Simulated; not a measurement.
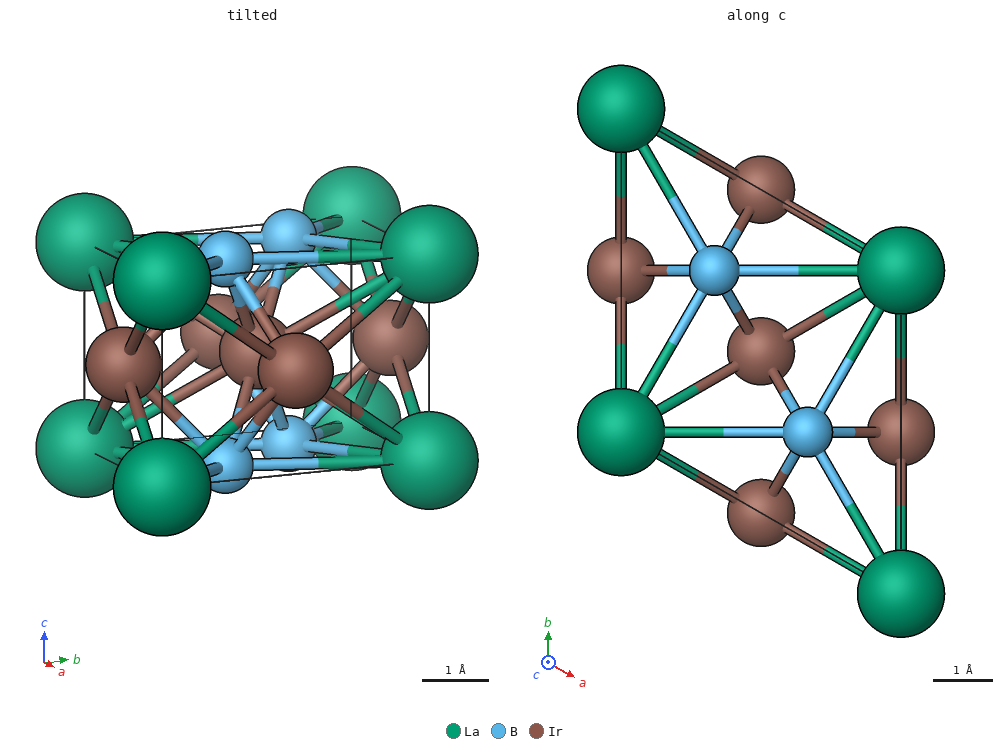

Crystal structure, ball-and-stick style, seen slightly off an axis and along the c axis. The conventional unit cell is drawn as a box.

LaB2Ir3, CeCo₃B₂ type, space group P6/mmm (No. 191), a = 5.539 Å, b = 5.539 Å, c = 3.180 Å, α = 90.00°, β = 90.00°, γ = 120.00°. Its origin is a structure as deposited in the Crystallography Open Database. Earlier steps of the study may have refined or changed the cell and positions. The program was used for an electronic-structure calculation on it.

This one geometry was computed with an electronic-structure code (DFT, plane waves, PAW) at four levels of theory: LDA, PBEsol, PBE with spin-orbit coupling and r2SCAN.

Q: Which level gives the highest pressure at this volume, and what does that say about its equilibrium volume?

A: Highest: PBE with spin-orbit coupling (0.0 GPa), which points to the largest equilibrium volume. Lowest, with the smallest volume: LDA (-11.2 GPa). Levels within 0.5 GPa of each other can't be told apart.

Q: How does the band gap change with the level of theory?

A: All levels give a metal.

Q: Collect the results in a table.

A:
| level | cutoff (eV) | k-mesh of the run's cell | gap (eV) | pressure (GPa) |
| --- | --- | --- | --- | --- |
| LDA | 420 | 6×6×10 | metal | -11.2 |
| PBEsol | 420 | 6×6×10 | metal | -7.1 |
| PBE with spin-orbit coupling | 420 | 6×6×10 | metal | 0.0 |
| r2SCAN | 500 | 6×6×10 | metal | -2.9 |

Gaps are taken on the k-mesh or band path of each run.

Wall time of the runs with 6 atoms in the input: PBEsol single point, 3.2 s; LDA single point, 3.2 s; r2SCAN single point, 7.5 s; PBE single point with spin-orbit coupling, 30 s. They ran on 4 threads of Arm Neoverse V1. Launch command: `dft run input.yaml --threads 4 --pin off --max-ram 8192MiB --backend cpu --events-out ev --progress --plain --runs-dir out`. The times give a sense of scale, and aren't a controlled comparison. The hosts were shared, and the program was a development build.
